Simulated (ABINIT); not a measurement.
# Geometry relaxation of C (part 5 of 5)

Continued. System: C (C2/m, 2 atoms in the cell). Method: Kohn-Sham DFT of a periodic cell, PBEsol, JTH PAW PBE v2.0, no spin polarisation (ABINIT 10.8.3); cutoff 517.02 eV, 13×13×8 k-mesh, fermi-dirac of 0.05 eV. The structure derives from a Materials Project entry.

Geometry of the input (Å; fractional positions):
```
2.1273  -1.2283  0.0000
2.1273  1.2283  0.0000
-1.3791  0.0000  3.5028
C  0.1666  0.1666  0.9999
C  0.8334  0.8334  0.0001
```

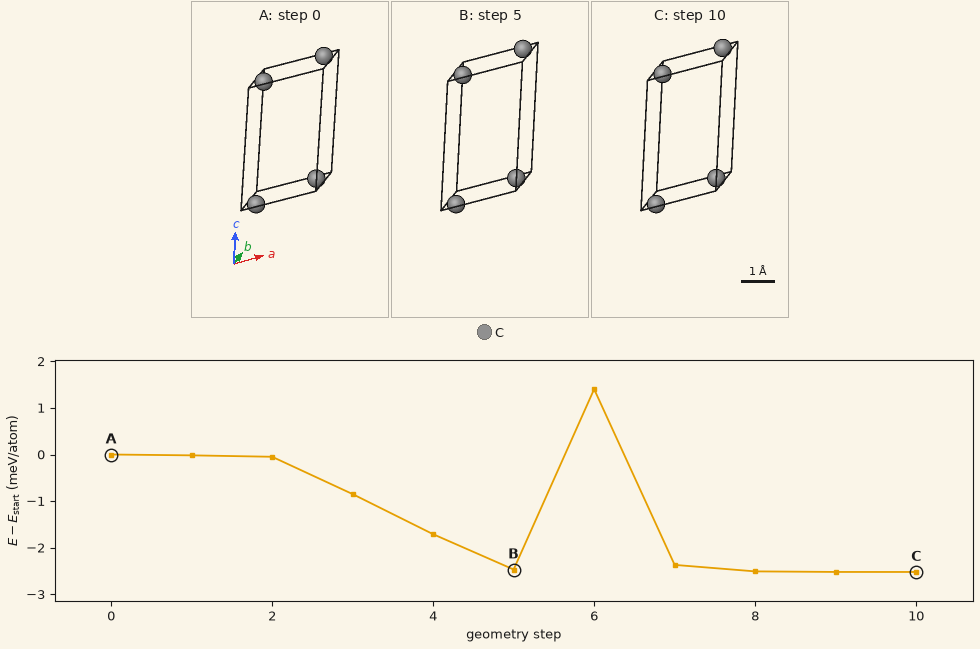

Figure 1. Frames of the relaxation (ball-and-stick view of the reduced cell, seen slightly off an axis) above the curves, on which the letters mark them (steps are counted from 0).

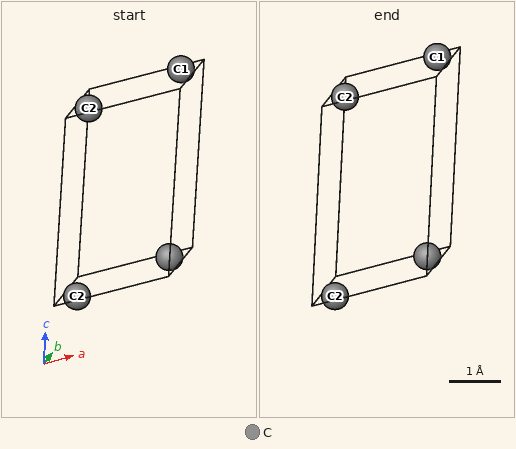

Figure 2. Before (left) and after (right) the relaxation, at one scale (ball-and-stick view of the reduced cell, seen slightly off an axis). The atoms keep their places relative to the cell (all moves are under 0.005 Å). The drawn cell changes as follows: a = b 2.456 → 2.458 Å (+0.1 %), c 3.765 → 3.989 Å (+6.0 %), α 71.5° → 72.1°, β 71.5° → 72.1°; the volume changes by +6.6 %. The space group (tolerance 0.01 Å) goes from C2/m (No. 12) to R-3m (No. 166). Over 10 geometry steps the energy falls by 2.5 meV per atom. Largest force component: 0.005 eV/Å at the start, 0.0025 eV/Å at the end. (Atoms are counted from 1 in the order of the input.)

The PBEsol cell relaxation behind this (2 atoms in its input) took 4.6 min of wall time on one thread of Intel Xeon Platinum 8488C (Sapphire Rapids). Command: `abinit run.abi > log 2>&1`. The host was shared, so the time is rough.
